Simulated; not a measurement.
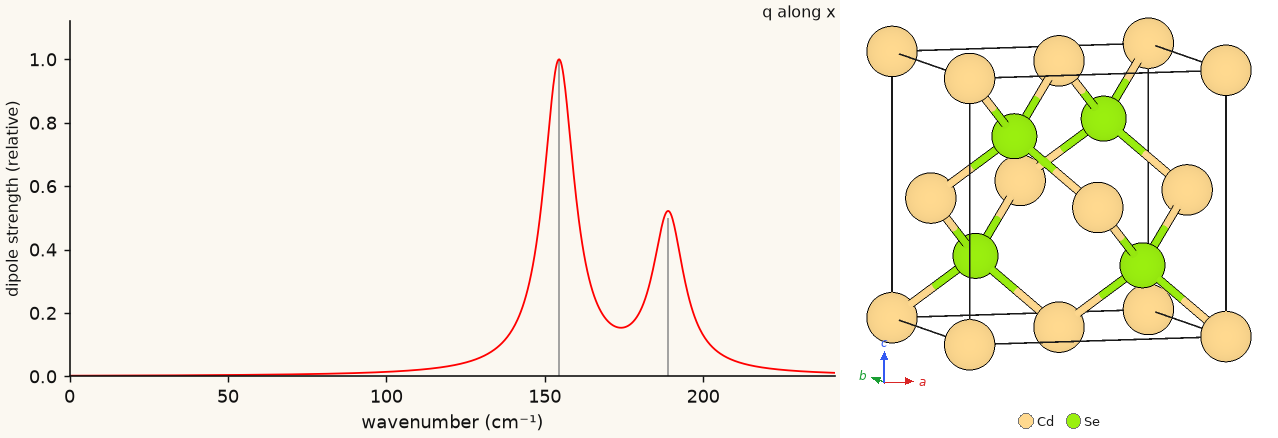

The picture above shows the polar optical modes, transverse and longitudinal, approaching the zone centre along x for CdSe, space group F-43m (No. 216). Lines are broadened by Lorentzians of 12 cm⁻¹ full width; the spectrum is scaled to its strongest line. The conventional cell is drawn beside the plot.

The given structure:
```xyz
2
Lattice="0.0000 3.0979 3.0979 3.0979 0.0000 3.0979 3.0979 3.0979 0.0000" Properties=species:S:1:pos:R:3 pbc="T T T"
Cd    0.0000    0.0000    0.0000
Se    1.5489    1.5489    1.5489
```

Method: optical phonons of an insulator on the approach to the zone centre along x, y and z with the field of polar modes, imaginary frequencies are negative; plane waves with PAW datasets. Level: PBE, no spin polarisation.

| setting | value |
| --- | --- |
| wave cutoff | 420 eV |
| k mesh | 12×12×12 |
| occupations | fixed |
| pressure | 0 GPa |

Which of the stronger lines are transverse and which longitudinal?

The transverse (TO, twofold) lines lie at 154.5 and the longitudinal (LO) ones at 189.0 cm⁻¹, the same along x, y and z by the cubic symmetry.

Keep in mind: a crossing between the sampled k points may be missed; response not fully shown to be converged on the k mesh.

Cost: the PBE phonon run behind this took 3.3 min of wall time on one thread of Intel Xeon Platinum 8488C (Sapphire Rapids), with a peak memory of 1.5 GiB. The command was `dft run input.yaml --threads 1 --pin off --max-ram 2560MiB --backend cpu --events-out ev --progress --plain --runs-dir out`. The host was shared, so the time is rough. The program was a development build.
